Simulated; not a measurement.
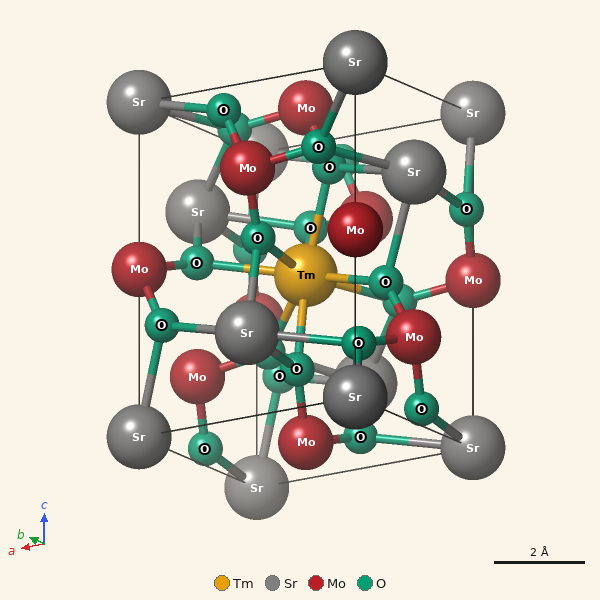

Shown here is a ball-and-stick view of the crystal, taken from a general direction. The edges of the supercell are marked. The host is SrMoO$_{4}$, in a cell of 24 sites, and the cell is neutral.

**Name the defect and give its surroundings.**

Thulium on a strontium site (a substitutional impurity). It is bonded to eight O at about 2.5 Å.

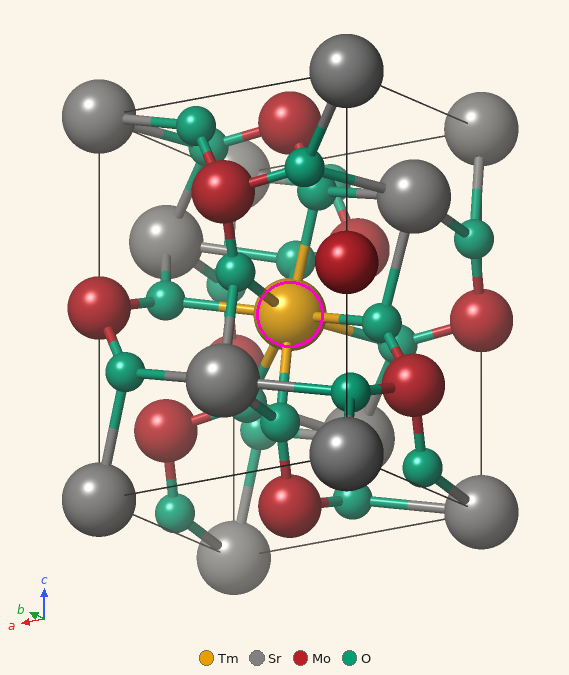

The same cell with a ring at the defect's site.

The atoms were relaxed in the host's cell with DFT PBEsol, scalar-relativistic, plane waves, PAW.

Run time: a run of the PBEsol relaxation behind this (24 atoms in its input) took 2.8 min of wall time on 8 threads of Arm Neoverse V2, with a peak memory of 2.4 GiB. The machine was shared with other jobs. The program was a development build.
